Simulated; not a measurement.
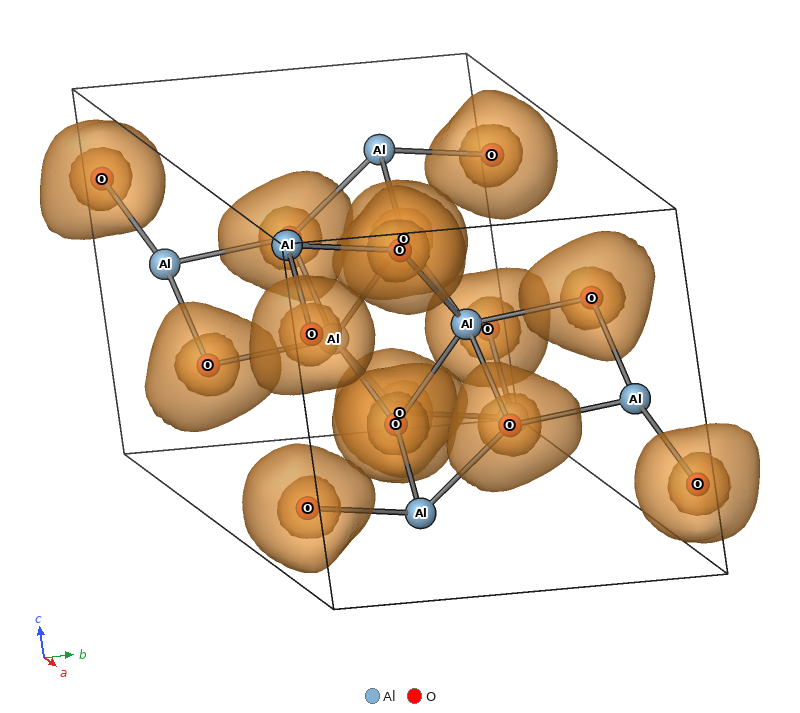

Figure 1: Al₂O₃. Isosurface of the electron localisation function at 0.75 (orange), seen slightly off an axis. Core shells and regions of very low density are left out. Sticks mark near contacts.

Space group C2/c; a cell that goes back to a database of computed crystals (as listed there, or changed since), not necessarily the ambient phase.

The calculation used an electronic-structure code, Kohn-Sham DFT of a periodic cell, PBE with D3(BJ), built-in PAW.

In a PAW calculation such maps are meaningful between the atoms, not at the nuclei.

Input file:

```
crystal:
  lattice:
    - [4.4334771845, -2.8698963189, 0.0]
    - [4.4334771845, 2.8698963189, 0.0]
    - [-2.1885524425, 0.0, 4.657856567]
  atoms:
    - { symbol: Al, position: [0.742024, 0.927251, 0.418957] }
    - { symbol: Al, position: [0.257976, 0.072749, 0.581043] }
    - { symbol: Al, position: [0.927251, 0.742024, 0.918957] }
    - { symbol: Al, position: [0.072749, 0.257976, 0.081043] }
    - { symbol: O, position: [0.392686, 0.180622, 0.354953] }
    - { symbol: O, position: [0.957358, 0.042642, 0.25] }
    - { symbol: O, position: [0.819378, 0.607314, 0.145047] }
    - { symbol: O, position: [0.607314, 0.819378, 0.645047] }
    - { symbol: O, position: [0.042642, 0.957358, 0.75] }
    - { symbol: O, position: [0.180622, 0.392686, 0.854953] }
hamiltonian:
  xc: pbe
  pseudopotentials: { kind: paw }
  dispersion: d3bj
kpoints:
  mp_grid: { grid: [6, 6, 6] }
scf:
  occupations: { method: fermi_dirac, width: 0.05 }
output:
  forces: true
  stress: true
  eigenvalues: true
  write_density: true
  write_potential: true
  elf: true
  volumetric_format: npy
relax:
  f_tol: 0.01
  max_steps: 40
  cell: { stress_tol: 0.05 }
```

Run with:

```sh
dft run input.yaml --threads 4 --pin off --max-ram 11264MiB --backend cpu --events-out ev --progress --plain --runs-dir out
```

Below, planes, directions and counts refer to the conventional cell (a = 8.75 Å, b = 5.73 Å, c = 5.12 Å, α = 90.00°, β = 115.07°, γ = 90.00°).

The fields are those of the run's last geometry, not of the input's.

> Identify the bonds, lone pairs and shells in this picture.

The ELF exceeds this value in twelve regions on O in which the atom's valence shell and bonds are merged, counted in one cell of 20 atoms. Any copies at cell faces, edges or corners count once. Along the contacts the grid gives the following. Al–O (1.77 Å): the ELF peaks at about 0.85 in the valence shell of O, 0.7 Å from its nucleus, and is about 0.80 at the midpoint. Al–O (1.87 Å): the ELF peaks at about 0.85 in the valence shell of O, 0.7 Å from its nucleus, and is about 0.80 at the midpoint.

The PBE+D3(BJ) cell relaxation behind this (10 atoms in its input) needed 42 s of wall time on 4 threads of Arm Neoverse V1, with a peak memory of 0.56 GiB. The host was shared, and the program was a development build.
